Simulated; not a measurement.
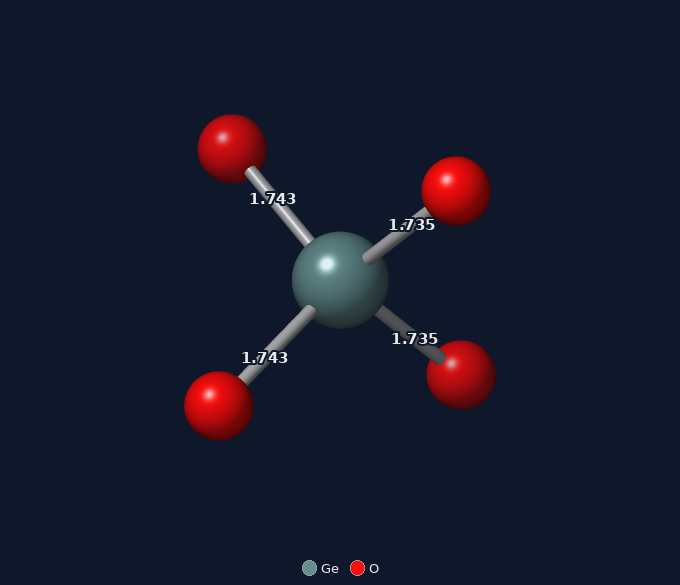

The surroundings of site Ge1 (at 0.451, 0.000, 0.333) in GeO2 (P3_121, No. 152), with bond lengths in Å.

The cell is taken from a calculation's input that goes back to an entry of the Crystallography Open Database (an earlier step may have relaxed or displaced it).

```
CELL_PARAMETERS angstrom
4.98900 0.00000 0.00000
-2.49450 4.32060 0.00000
0.00000 0.00000 5.65270
ATOMIC_POSITIONS crystal
Ge 0.45124 0.00000 0.33333
Ge 0.00000 0.45124 0.66667
Ge 0.54876 0.54876 0.00000
O 0.39740 0.30220 0.24285
O 0.69780 0.09520 0.57618
O 0.90480 0.60260 0.90952
O 0.30220 0.39740 0.75715
O 0.09520 0.69780 0.42382
O 0.60260 0.90480 0.09048
```

Bond valence s = exp((R0 − d)/b), R0 fitted to published crystal structures with b = 0.37 Å; R0 in Å: Ge4+–O 1.738.

> Calculate the bond-valence sum of Ge1 from the bonds drawn.

2 × 1.008 + 2 × 0.987 = 3.99 v.u., against a formal valence of 4: a close match.

> And over the whole structure?

```tsv
site	x, y, z	formal valence	bond-valence sum	difference
Ge1	0.451, 0.000, 0.333	+4	4.06	0.06
O1	0.397, 0.302, 0.243	−2	2.03	0.03
```

These sums include all anions within 5 Å. The global instability index (root mean square of the differences over all atoms) is 0.04 v.u.: little strain. The cell was not relaxed for this table, and a volume that is off by a few per cent shifts all sums together.

Timing: the PBEsol single point behind this (9 atoms in its input) needed 2 s of wall time on 2 threads of AMD EPYC 9R45 (Zen 5), with a peak memory of 0.48 GiB. Command: `dft run input.yaml --threads 2 --pin off --max-ram 6144MiB --backend cpu --events-out ev --progress --plain --runs-dir out`. The host was shared, and the program was a development build.
